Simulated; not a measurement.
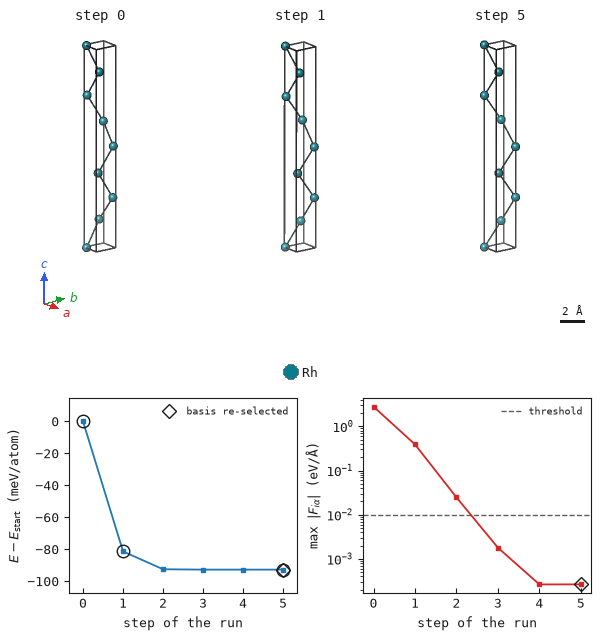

Frames of a relaxation of a crystal of Rh (set up in P1), marked on the history of the run. The picture is a ball-and-stick view of the cell of the calculation, seen slightly off an axis.

Case: a zone-boundary wave of random shape, sigma 0.1 Å; relaxed back.

Computed with an electronic-structure code, DFT r2SCAN, scalar-relativistic, plane waves, PAW. (plane-wave cutoff 500 eV; k-point mesh 12 × 12 × 2; occupations gaussian; smearing width 0.15 eV; no spin polarisation; cell and atoms relaxed; force threshold 0.01 eV/Å; at most 80 steps)

**What happens along the run?**

The largest moves, 0.26 Å, are those of Rh atoms. The lattice vectors keep their values. Among the contacts that change: Rh–Rh 3.038 → 2.688 Å, Rh–Rh 2.360 → 2.688 Å, Rh–Rh 2.880 → 2.688 Å, Rh–Rh 2.498 → 2.688 Å. The space group (tolerance 0.01 Å) goes from P1 (No. 1) to P6_3/mmc (No. 194). After 4 accepted moves (5 points after the start) the energy has fallen by 92.7 meV per atom. Largest force component: 2.8 eV/Å at the start, 0.00026 eV/Å at the end. Pressure: 3.98 GPa at the start and 0.00 GPa at the end. The SCF was repeated once at an unchanged geometry on a basis and grid sized afresh for the cell, which shifted the energy by less than 0.05 meV per atom at most. Energy changes below include the shifts from bases selected anew. From step 0 to 1: a Rh atom moves most (0.19 Å), volume −0.3 %, energy −81.3 meV per atom. From step 1 to 5: a Rh atom moves most (0.14 Å), volume +0.3 %, energy −11.4 meV per atom.

```tsv
step	E − E(0), meV/atom	largest force component, eV/Å	pressure, GPa	volume, Å³/atom	note
0	0.00	2.7917	3.98	13.739	
1	-81.29	0.3895	1.17	13.704	
2	-92.43	0.0247	-0.58	13.769	
3	-92.66	0.0018	-0.03	13.741	
4	-92.66	0.0003	0.00	13.740	
5	-92.66	0.0003	0.00	13.740	same geometry, new basis
```

Run time: the r2SCAN cell relaxation behind this (8 atoms in its input) took 11 min on 2 threads of virtual AMD Turin (Zen 5), with a peak memory of 1.6 GiB. The command was `dft run input.yaml --threads 2 --pin off --max-ram 5120MiB --backend cpu --events-out ev --progress --plain --runs-dir out`. The host was shared, so the time is rough. The program was a development build.
